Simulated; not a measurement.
# Zn (C2/m) in the unnamed code: convergence with wavefunction cutoff

Aim: find how far wavefunction cutoff must go before the results for Zn settle, at LDA. This setting moves, with any that are tied to it; all else stays.

Everything below comes from runs of the unnamed code. Logs are shortened: lines on timing, memory, paths and dates and some standing lists are left out, and cuts for length are marked.

## 1. The structure

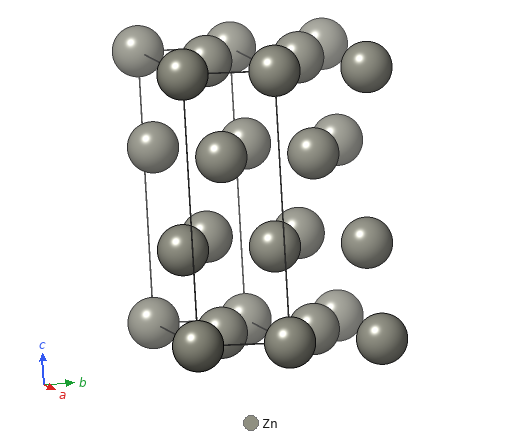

The structure, seen slightly off an axis (zinc grey).

This isn't the form of Zn at room conditions, which is hcp.

## 2. With wavefunction cutoff 400 eV

Contents of input.yaml:

```yaml
crystal:
  lattice:
    - [2.2681701736, -1.30848701, 0.0]
    - [2.2681701736, 1.30848701, 0.0]
    - [-1.5917165425, 0.0, 7.3004081919]
  atoms:
    - { symbol: Zn, position: [0.77801786, 0.77801786, 0.33450498] }
    - { symbol: Zn, position: [0.22198214, 0.22198214, 0.66549502] }
    - { symbol: Zn, position: [0.0, 0.0, 0.0] }
hamiltonian:
  xc: lda
  pseudopotentials: { kind: paw, source: jth, xc_functional: pbe }
kpoints:
  mp_grid: { grid: [10, 10, 3] }
scf:
  occupations: { method: gaussian, width: 0.1 }
output:
  forces: true
  stress: true
  eigenvalues: true
basis:
  ecutwfc: "400 eV"
```

Potentials or basis: JTH PAW.

Started as:

```bash
$ dft run input.yaml --threads 2 --pin off --max-ram 5632MiB --backend cpu --events-out ev --progress --plain --runs-dir out
```

It took 1.8 s on 2 threads of Intel Xeon 6975P-C (Granite Rapids), shared host; peak memory 0.36 GiB.

What came out:

```yaml
Free_energy: -9734.3355 eV
Pressure: -5.5 GPa
Largest_force: 0.005 eV/Å
Band_gap_on_the_k_mesh: none (metal or under the smearing width)
```

## 3. With wavefunction cutoff 500 eV

input.yaml, as its differences from that of step 2:

```diff
@@ -21,2 +21,2 @@
 basis:
-  ecutwfc: "400 eV"
+  ecutwfc: "500 eV"
```

Potentials or basis: JTH PAW.

Started as:

```bash
$ dft run input.yaml --threads 2 --pin off --max-ram 5632MiB --backend cpu --events-out ev --progress --plain --runs-dir out
```

It took 1.9 s on 2 threads of Intel Xeon 6975P-C (Granite Rapids), shared host; peak memory 0.39 GiB.

Results:

```
Free energy            : -9734.4151 eV
Pressure               : -5.5 GPa
Largest force          : 0.005 eV/Å
Band gap on the k mesh : none (metal or under the smearing width)
```

## 4. With wavefunction cutoff 600 eV

input.yaml, as its differences from that of step 3:

```diff
@@ -21,2 +21,2 @@
 basis:
-  ecutwfc: "500 eV"
+  ecutwfc: "600 eV"
```

Started as:

```bash
$ dft run input.yaml --threads 2 --pin off --max-ram 5632MiB --backend cpu --events-out ev --progress --plain --runs-dir out
```

Run time: 2.3 s. Hardware: 2 threads of Intel Xeon 6975P-C (Granite Rapids), shared host; peak memory 0.42 GiB.

Results:

```
Free energy            : -9734.4824 eV
Pressure               : -5.5 GPa
Largest force          : 0.005 eV/Å
Band gap on the k mesh : none (metal or under the smearing width)
```

## 5. With wavefunction cutoff 700 eV

input.yaml, as its differences from that of step 4:

```diff
@@ -21,2 +21,2 @@
 basis:
-  ecutwfc: "600 eV"
+  ecutwfc: "700 eV"
```

Started as:

```bash
$ dft run input.yaml --threads 2 --pin off --max-ram 5632MiB --backend cpu --events-out ev --progress --plain --runs-dir out
```

Wall time 3.1 s (2 threads of Intel Xeon 6975P-C (Granite Rapids), shared host); peak memory 0.44 GiB.

What came out:

- Free energy: -9734.4890 eV
- Pressure: -5.5 GPa
- Largest force: 0.005 eV/Å
- Band gap on the k mesh: none (metal or under the smearing width)

## 6. With wavefunction cutoff 850 eV

input.yaml, as its differences from that of step 5:

```diff
@@ -21,2 +21,2 @@
 basis:
-  ecutwfc: "700 eV"
+  ecutwfc: "850 eV"
```

Potentials or basis: JTH PAW.

Started as:

```bash
$ dft run input.yaml --threads 2 --pin off --max-ram 5632MiB --backend cpu --events-out ev --progress --plain --runs-dir out
```

Wall time 5.1 s (2 threads of Intel Xeon 6975P-C (Granite Rapids), shared host); peak memory 0.49 GiB.

It converged, with:

* Free energy: -9734.4969 eV
* Pressure: -5.5 GPa
* Largest force: 0.005 eV/Å
* Band gap on the k mesh: none (metal or under the smearing width)

## 7. With wavefunction cutoff 1000 eV

input.yaml, as its differences from that of step 6:

```diff
@@ -21,2 +21,2 @@
 basis:
-  ecutwfc: "850 eV"
+  ecutwfc: "1000 eV"
```

Started as:

```bash
$ dft run input.yaml --threads 2 --pin off --max-ram 5632MiB --backend cpu --events-out ev --progress --plain --runs-dir out
```

Run time: 4.9 s. Hardware: 2 threads of Intel Xeon 6975P-C (Granite Rapids), shared host; peak memory 0.54 GiB.

The run converged. Its results:

```
Free energy            : -9734.5017 eV
Pressure               : -5.5 GPa
Largest force          : 0.005 eV/Å
Band gap on the k mesh : none (metal or under the smearing width)
```

## 8. With wavefunction cutoff 1200 eV

input.yaml, as its differences from that of step 7:

```diff
@@ -21,2 +21,2 @@
 basis:
-  ecutwfc: "1000 eV"
+  ecutwfc: "1200 eV"
```

Started as:

```bash
$ dft run input.yaml --threads 2 --pin off --max-ram 5632MiB --backend cpu --events-out ev --progress --plain --runs-dir out
```

Wall time 6.6 s (2 threads of Intel Xeon 6975P-C (Granite Rapids), shared host); peak memory 0.6 GiB.

The run converged. Its results:

```yaml
Free_energy: -9734.5022 eV
Pressure: -5.5 GPa
Largest_force: 0.005 eV/Å
Band_gap_on_the_k_mesh: none (metal or under the smearing width)
```

## 9. With wavefunction cutoff 1400 eV

input.yaml, as its differences from that of step 8:

```diff
@@ -21,2 +21,2 @@
 basis:
-  ecutwfc: "1200 eV"
+  ecutwfc: "1400 eV"
```

Potentials or basis: JTH PAW.

Started as:

```bash
$ dft run input.yaml --threads 2 --pin off --max-ram 5632MiB --backend cpu --events-out ev --progress --plain --runs-dir out
```

Wall time 7 s (2 threads of Intel Xeon 6975P-C (Granite Rapids), shared host); peak memory 0.72 GiB.

Results (log left out):

* Free energy: -9734.5026 eV
* Pressure: -5.5 GPa
* Largest force: 0.005 eV/Å
* Band gap on the k mesh: none (metal or under the smearing width)

## 10. With wavefunction cutoff 1700 eV

input.yaml, as its differences from that of step 9:

```diff
@@ -21,2 +21,2 @@
 basis:
-  ecutwfc: "1400 eV"
+  ecutwfc: "1700 eV"
```

Potentials or basis: JTH PAW.

Started as:

```bash
$ dft run input.yaml --threads 2 --pin off --max-ram 5632MiB --backend cpu --events-out ev --progress --plain --runs-dir out
```

Log:

```text
Warning: the checks of this Zn dataset prove no rule for summing its radial tables, as where they were carried onto another mesh than they were made on, and Gregory's rule is taken, under which a leading mesh point left out moves its sums only by what lay on the interval it spanned. That does not make them correct, and they differ from Quantum ESPRESSO's on this file; a re-export a fraction of a mesh step off can move them. hamiltonian.pseudopotentials.radial_quadrature: simpson_from_first_knot sums it by `pw.x`'s rule; on a PAW file no value gives `pw.x`'s numbers. What more to know: hamiltonian.pseudopotentials.radial_quadrature, in the input reference
Warning: RAYON_NUM_THREADS=2 ignored (pool sized by the plan → 2); use --threads N
Engine: dft, x86_64-unknown-linux-gnu
Pseudopotentials: kind: paw
Pseudopotential: Zn, paw, valence charge 12, recommended cutoff 1080 eV (normal), Zn.paw
Functional definition: SPW92
  exchange = slater_x
  correlation = pw_c
Crystal: 3 atoms, lattice volume = 43.333 Å³
Basis set: ecut = 1700 eV, 6903 PW (Γ)
Bands: 22, of which v1, the nominal top of the filled ones, is band 18 counted from 1 (17 counted from 0)
Symmetry: 4 space group operations
Space group: C2/m (ITA 12), of the structure as read, at distance tolerance 3.5e-5 Å
k-points: 86 of 300
Non-local potential: Zn, projectors of the file, l = 0: 2, l = 1: 2, l = 2: 2
PAW form: soft (Blöchl's): semilocal exchange-correlation on the pseudo side does not see the compensation charge
PAW frozen core: Zn, regenerated for the run's functional, and the local potential with it (the file was generated under x = pbe(κ = 0.804, μ = 0.2195149727645171), c = pbe(β = 0.06672455060314922))
PAW one-centre angular grid: Zn, 590 points (default); XC on 64 Gauss nodes
Initial density: superposition of atomic densities (chi_scale 0.1, normalization cell)
Initial wavefunctions: pseudopotential atomic-orbital guess
Functional: x = slater, c = lda
SCF iter   1: F=—  HF=-9734.956294 eV  |F-HF|=—  |Δ(HF+E_count)|=         —  Δρ=5.55e-2  dr2=1.20e0  ethr=3.10e-3  ⟨swp⟩=11.3  Hψ=16611  notcnv=0
preconditioner: auto → none  [metal: Δε(μ)=0.061 eV  Ē_g=11.120 eV  σ=0.100 eV  W_gap=0.33  n_scr=6 (ndim 8)  ℏωp=33.8 eV  f_vac=0.000  D(μ)=0.68/eV (n_scr^D=2)  sad-step TF]
SCF iter   2: F=—  HF=-9734.588081 eV  |F-HF|=—  |Δ(HF+E_count)|=   3.68e-1  Δρ=2.22e-2  dr2=2.11e-1  ethr=3.10e-3  ⟨swp⟩=3.4  Hψ=4594  notcnv=0  defer=10
SCF iter   3: F=—  HF=-9734.513387 eV  |F-HF|=—  |Δ(HF+E_count)|=   7.47e-2  Δρ=8.07e-3  dr2=2.82e-2  ethr=5.86e-4  ⟨swp⟩=1.2  Hψ=2311  notcnv=0  defer=10
SCF iter   4: F=—  HF=-9734.503036 eV  |F-HF|=—  |Δ(HF+E_count)|=   1.04e-2  Δρ=3.66e-4  dr2=4.68e-4  ethr=7.84e-5  ⟨swp⟩=2.1  Hψ=3055  notcnv=0  defer=10
SCF iter   5: F=—  HF=-9734.503166 eV  |F-HF|=—  |Δ(HF+E_count)|=   1.30e-4  Δρ=2.42e-4  dr2=1.45e-4  ethr=1.30e-6  ⟨swp⟩=3.6  Hψ=4941  notcnv=0  defer=10
SCF iter   6: F=—  HF=-9734.503142 eV  |F-HF|=—  |Δ(HF+E_count)|=   2.31e-5  Δρ=8.82e-5  dr2=1.65e-5  ethr=4.02e-7  ⟨swp⟩=2.7  Hψ=3648  notcnv=0  defer=10
SCF iter   7: F=—  HF=-9734.503136 eV  |F-HF|=—  |Δ(HF+E_count)|=   6.46e-6  Δρ=2.94e-5  dr2=1.02e-6  ethr=4.59e-8  ⟨swp⟩=1.8  Hψ=2399  notcnv=0  defer=10
SCF iter   8: F=-9734.503136 eV  HF=-9734.503136 eV  |F-HF|=5.67e-9  |Δ(HF+E_count)|=   1.30e-8  Δρ=3.39e-6  dr2=1.10e-8  ethr=2.78e-10  ⟨swp⟩=13.7  Hψ=14252  notcnv=0
SCF 1 converged in 8 iterations: F = -9734.503136 eV  dr2 = 1.10e-8
SCF converged after 8 iterations
Free energy (F): -9734.503136 eV
Harris-Foulkes:  -9734.503136 eV  (|F-HF|=5.67e-9)
Internal energy: -9734.499344 eV  (E = F + TS)
E sigma→0 (E₀):  -9734.501240 eV
Entropy (-TS):   -0.003792 eV (-1.264 meV/atom)
Fermi energy:    13.111316 eV
--- Per-component energies (eV) ---
  E_band       = 214.905408
  E_kinetic    = 536.666505
  E_local      = -4397.634229  (includes V_loc(G=0)·N_el)
  E_nonlocal   = 1510.744488
  E_hartree    = 1105.769707
  E_xc         = -145.499910
  E_vxc        = -178.279520  (∫ρ·V_xc dr)
  E_paw        = -4670.610721  (= ΣΔE_a)
  E_vpaw       = 531.867838  (= ΣTr[D̂ρ^β])
  E_aug_tail   = 0.000245  (compensation charges beyond the density's cutoff)
  E_ewald      = -3678.606507
  E_core_change = 4.671077  (= ΣΔE_core)
  E_smearing   = -0.003792  (= −TS)
  E_closure    = 0.000000  (closes the sum)
  Σ components = -9734.503136   (vs F -9734.503136, Δ=0.00e0)
--- Forces (eV/Å), atoms counted from 1 ---
  atom   1  Zn    -0.00467984     0.00000000     0.00221895
  atom   2  Zn     0.00467984    -0.00000000    -0.00221895
  atom   3  Zn     0.00000000     0.00000000    -0.00000000
  max |Σ_I F_I| component: 4.34e-19 eV/Å
--- Stress (GPa, compression-positive) ---
       -5.879703      -0.000000      -0.830273
       -0.000000      -6.538594       0.000000
       -0.830273       0.000000      -4.096577
  P = ⅓ Tr σ = -5.5050 GPa (-55.050 kbar)
--- Band table (eV; the first three rows and the last of 86) ---
  k-point 0: bands = ["2.3125", "4.0927", "4.0978", "5.0320", "5.2815", "5.2836", "5.2925", "5.2972", "5.3305", "5.3356", "5.7137", "5.7195", "5.8834", "5.8853", "5.8899", "5.8968", "6.1139", "6.1457", "14.7806", "14.8397", "27.0162", "30.7892"]
  k-point 1: bands = ["2.6171", "3.4227", "4.2448", "5.0415", "5.1904", "5.2791", "5.2821", "5.2996", "5.3040", "5.3250", "5.3282", "5.7437", "5.7454", "5.8152", "5.8175", "5.9331", "5.9372", "8.2389", "11.2796", "18.9145", "23.4414", "31.1560"]
  k-point 2: bands = ["2.6222", "4.2530", "4.3100", "5.0667", "5.2381", "5.2601", "5.2925", "5.3540", "5.3678", "5.4024", "5.5131", "5.6005", "5.6807", "5.6904", "5.8760", "5.8929", "6.4262", "6.7341", "14.6984", "15.5073", "27.2600", "27.4081"]
  k-point 85: bands = ["4.4729", "4.5114", "4.5176", "4.7390", "4.8622", "5.1462", "5.4627", "5.5346", "5.7191", "5.8202", "5.8638", "5.9588", "6.1300", "6.1412", "6.1486", "10.2397", "10.8764", "11.4122", "13.5914", "14.0975", "15.6280", "18.9876"]
```

Run time: 9.1 s. Hardware: 2 threads of Intel Xeon 6975P-C (Granite Rapids), shared host; peak memory 0.82 GiB.

Results:

| Item | Value |
| --- | --- |
| Free energy | -9734.5031 eV |
| Pressure | -5.5 GPa |
| Largest force | 0.005 eV/Å |
| Band gap on the k mesh | none (metal or under the smearing width) |

## 11. Summary

| wavefunction cutoff | energy less the tightest run, at zero smearing (meV/atom) | SCF cycles | CPU time (s) | peak memory (GiB) |
| --- | --- | --- | --- | --- |
| 400 eV | 55.88 | 8 | 3.4 | 0.36 |
| 500 eV | 29.35 | 8 | 3.7 | 0.39 |
| 600 eV | 6.90 | 8 | 4.3 | 0.42 |
| 700 eV | 4.70 | 8 | 5.9 | 0.44 |
| 850 eV | 2.07 | 8 | 9.8 | 0.49 |
| 1000 eV | 0.47 | 8 | 9.4 | 0.54 |
| 1200 eV | 0.31 | 8 | 13 | 0.6 |
| 1400 eV | 0.19 | 8 | 14 | 0.72 |
| 1700 eV | 0.00 | 8 | 18 | 0.82 |

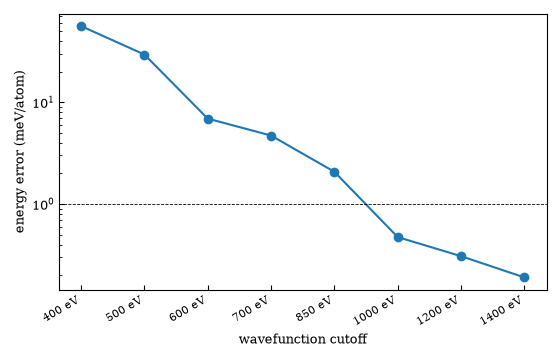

Size of the energy error against the tightest run, which is left out; errors under 0.01 meV/atom are drawn at 0.01, and the dashed line marks 1 meV/atom.

Against the tightest run, the energy stays within 1 meV/atom from 1000 eV on. The tightest run that finished is the yardstick and may itself not be fully converged.
